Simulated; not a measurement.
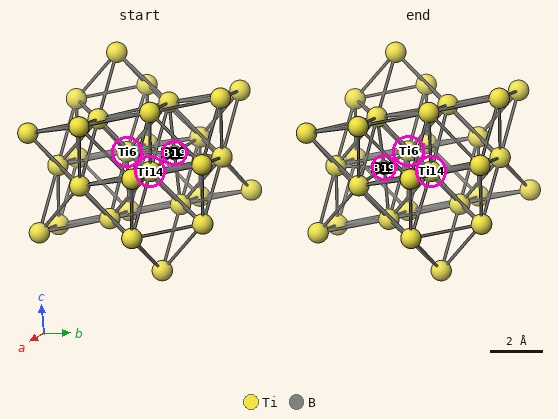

The two relaxed end points of a path for a defect cell of composition Ti18B (19 atoms in the cell). A ball-and-stick model of the atoms within 5.0 Å of the middle of the path, seen slightly off an axis. The atoms that move most are ringed. Bonds to atoms that aren't drawn are left out.

All numbers below come from DFT PBEsol, scalar-relativistic, plane waves, PAW.

Input file:
```yaml
crystal:
  lattice:
    - [4.3506528001, 2.5118505653, -4.5909904467]
    - [0.0, -5.0237011306, -4.5909904467]
    - [-4.3506528001, 2.5118505653, -4.5909904467]
  atoms:
    - { symbol: Ti, position: [0.0280831021, 0.3610319607, 0.3611733158] }
    - { symbol: Ti, position: [0.0248197196, 0.0248194567, 0.6895189465] }
    - { symbol: Ti, position: [0.3613165489, 0.361336153, 0.0285716651] }
    - { symbol: Ti, position: [0.6919316136, 0.3593390162, 0.6907045627] }
    - { symbol: Ti, position: [0.3610291838, 0.0280889615, 0.3611847116] }
    - { symbol: Ti, position: [0.0252488717, 0.6801445928, 0.0239121711] }
    - { symbol: Ti, position: [0.3593234049, 0.6919169232, 0.6906978281] }
    - { symbol: Ti, position: [0.6799755397, 0.0252472732, 0.0239045841] }
    - { symbol: Ti, position: [0.69262851, 0.6926181516, 0.3594341165] }
    - { symbol: Ti, position: [0.9753485705, 0.3137085021, 0.9748926806] }
    - { symbol: Ti, position: [0.9756215595, 0.9755903101, 0.3230210919] }
    - { symbol: Ti, position: [0.3087563813, 0.3087281425, 0.6410142811] }
    - { symbol: Ti, position: [0.6403280321, 0.3083792963, 0.3074116129] }
    - { symbol: Ti, position: [0.3135354442, 0.975328414, 0.9748997879] }
    - { symbol: Ti, position: [0.9715802197, 0.6384524382, 0.6388262991] }
    - { symbol: Ti, position: [0.3084174862, 0.6403314134, 0.3074254264] }
    - { symbol: Ti, position: [0.638460188, 0.9715917755, 0.6388266842] }
    - { symbol: Ti, position: [0.6389708162, 0.6389680393, 0.9718595585] }
    - { symbol: B, position: [-0.0043937134, -0.004163373, 0.0084798854] }
basis:
  ecutwfc: 420
  xc_grid: 2
kpoints:
  mp_grid: { grid: [4, 4, 4], shift: [0.5, 0.5, 0.5] }
hamiltonian:
  xc: pbesol
scf:
  occupations: { method: gaussian, width: 0.1 }
output:
  forces: true
neb:
  images: 5
  f_tol: 0.05
  max_iterations: 70
  order_check: false
  final_atoms:
    - { symbol: Ti, position: [0.0259079069, 0.3582491805, 0.3596685866] }
    - { symbol: Ti, position: [0.0259217204, 0.0263386345, 0.6916207037] }
    - { symbol: Ti, position: [0.3584335454, 0.3531312224, 0.024671586] }
    - { symbol: Ti, position: [0.6923190522, 0.3579102854, 0.6912718575] }
    - { symbol: Ti, position: [0.3614737749, 0.0276958505, 0.3610319607] }
    - { symbol: Ti, position: [0.0103122414, 0.6910451072, 0.0244096899] }
    - { symbol: Ti, position: [0.3584406528, 0.6913180962, 0.6862914979] }
    - { symbol: Ti, position: [0.6945066492, 0.0282064787, 0.0284082245] }
    - { symbol: Ti, position: [0.6945070342, 0.6950864469, 0.3615475618] }
    - { symbol: Ti, position: [0.9721486218, 0.3056374829, 0.9719110385] }
    - { symbol: Ti, position: [0.9738992168, 0.9740381567, 0.3073818484] }
    - { symbol: Ti, position: [0.3047616683, 0.3053501178, 0.638663847] }
    - { symbol: Ti, position: [0.6426355053, 0.3073432618, 0.3080830768] }
    - { symbol: Ti, position: [0.3094287493, 0.986691127, 0.9747527268] }
    - { symbol: Ti, position: [0.9721600175, 0.6385835645, 0.6389680393] }
    - { symbol: Ti, position: [0.3094211623, 0.641417795, 0.3198554072] }
    - { symbol: Ti, position: [0.6426287707, 0.9747350531, 0.6406609838] }
    - { symbol: Ti, position: [0.6438143869, 0.641846947, 0.9751805433] }
    - { symbol: B, position: [0.3248534479, -0.32893962, 0.004163373] }
```

Command:
```bash
dft run input.yaml --threads 4 --pin off --max-ram 10240MiB --backend cpu --events-out ev --progress --plain --runs-dir out
```

Question: Predict the minimum-energy path and its barrier.

Answer: The barrier is about 0.88 eV in both directions, with image 3 at the top; the ends have the same energy. The B atom travels furthest, 2.85 Å from end to end, along [1 −1 0], on a straight line. At the highest image its nearest neighbour (Ti) is 2.14 Å away, against 2.10 Å at the start, and the surrounding atoms stand up to 0.65 Å off the mean of their end positions. The band converged in 8 iterations. The largest component of the band force went from 14 to 0.036 eV/Å. The climbing image converged on the top of the path. Its curvatures weren't checked.

Energies of the converged images:

```tsv
image	path (Å)	E (eV)
0	0.00	0.000
1	0.71	0.083
2	1.42	0.508
3	2.13	0.880
4	2.81	0.528
5	3.49	0.105
6	4.17	0.000
```

The geometry at the top of the path:

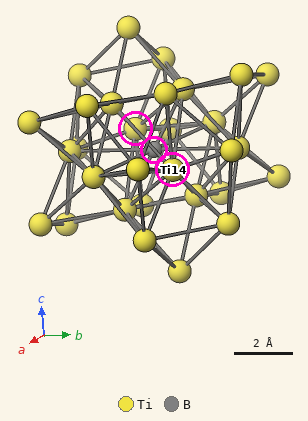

Limits of the set-up: the periodic images lie only 6.8 Å apart, so the values are limited by the cell's size.

The run took 43 min on 4 threads of Arm Neoverse V2 (shared host), peak memory 5 GiB.
